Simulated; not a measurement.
Convergence test: the k-point mesh is varied and all else is held.
- system: Hf2Si (I4/mcm, 6 atoms in the cell)
- method: DFT PBEsol, scalar-relativistic, plane waves, PAW; cutoff 420 eV, Gaussian smearing of 0.1 eV
ΔE is the free energy less its value at the densest setting, 16×16×16.
Dashed lines or grey bands mark the tolerance: 1 meV/atom and 0.1 GPa.
On logarithmic panels, open markers lie below the reference value and filled ones above.
Values: 1×1×1, 2×2×2, 4×4×4, 6×6×6, 8×8×8, 10×10×10, 12×12×12, 14×14×14 and 16×16×16.

How do the results converge (to 1 meV/atom and 0.1 GPa)?

Answer. The free energy is within 1 meV/atom of the densest setting's value from 8×8×8 on. It is off by 160 meV/atom at 1×1×1, 3.4 meV/atom at 4×4×4 and 2 meV/atom at 6×6×6. The pressure is within 0.1 GPa of the densest setting's value from 4×4×4 on. It is −3.05 GPa at 1×1×1, −2.67 GPa at 2×2×2 and −2.39 GPa at 16×16×16. The system is metallic at this level.

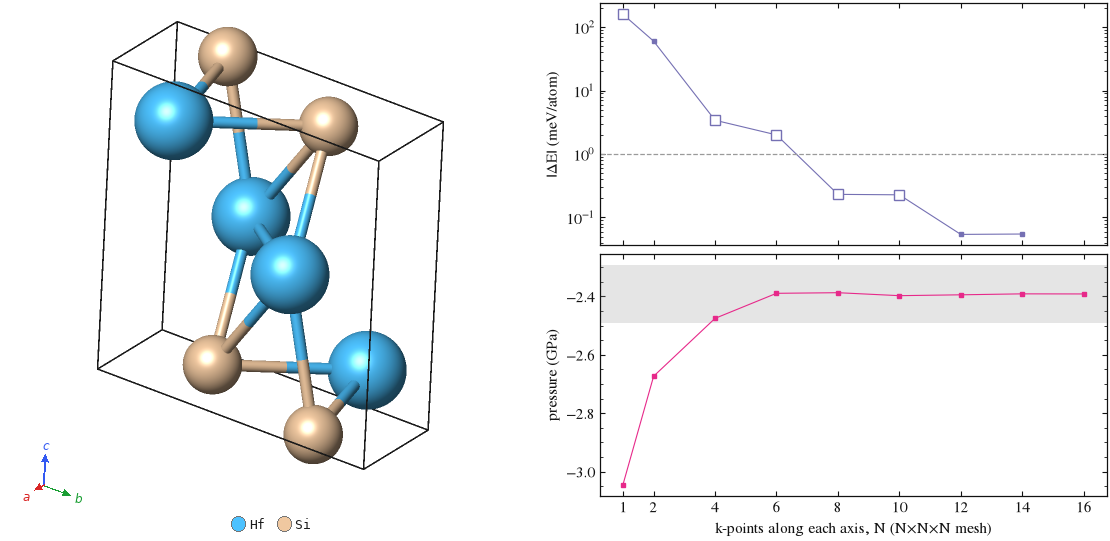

Beside the plot: the structure.

Run times: 9 timed runs behind this (PBEsol single point; inputs of 6 atoms) took 1.5 s to 2.9 min of wall time each (median 24 s), on one thread of Intel Xeon at 2.7 GHz. The hosts were shared, and the program was a development build.
